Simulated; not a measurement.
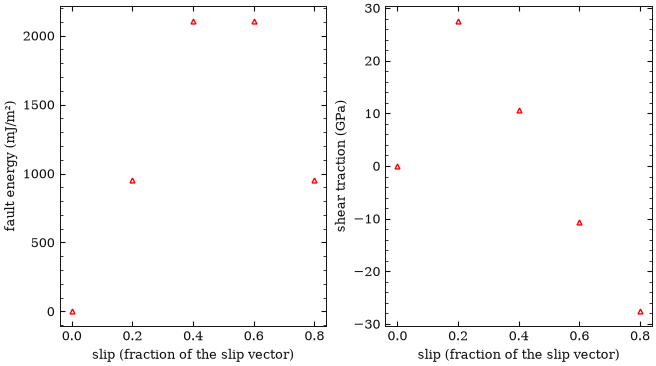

The plot gives the computed fault energy and shear traction against slip for W, space group Im-3m (No. 229).

Starting cell:
```yaml
crystal:
  lattice:
    - [-1.57718, 1.57718, -1.57718]
    - [-1.57718, -1.57718, 1.57718]
    - [0.00000, 6.30872, 6.30872]
  atoms:
    - { symbol: W, position: [0.00000, 0.00000, 0.87500] }
    - { symbol: W, position: [0.50000, 0.50000, 0.12500] }
    - { symbol: W, position: [0.00000, 0.00000, 0.37500] }
    - { symbol: W, position: [0.50000, 0.50000, 0.62500] }
```

How it was computed, with an electronic-structure code: rigid slide of a crystal across a plane by tilting cell vector c, one fault a cell, unrelaxed, by plane-wave density functional theory with PAW datasets, free energies less that of the undisturbed cell; scalar-relativistic. Level: PBEsol, no spin polarisation.

- wave cutoff: 420 eV
- k mesh: 23×23×7
- occupations: Gaussian
- smearing width: 0.15 eV
- k shift: (0, 0, 0) (mesh steps)
- start: relaxed
- height of the cut: 0 (fraction of cell vector c)
- slip vector: (1, 0) (multiples of cell vectors a and b)

The points at slip 0.6 and 0.8 follow from computed ones by symmetry.

The point at slip 0.1 is left out of the plot. What does the calculation give there?

```
slip (fraction of the slip vector)  fault energy (mJ/m²)  shear traction (GPa)
                               0.1                 276.1                 19.28
```

Run times: 4 of the runs behind this (PBEsol single point; inputs of 4 atoms) needed 24 s to 1.9 min of wall time each, on 2 threads of Arm Neoverse V1. Launch command: `dft run input.yaml --threads 2 --pin off --max-ram 5120MiB --backend cpu --events-out ev --progress --plain --runs-dir out`. The hosts were shared with other jobs. The program was a development build.
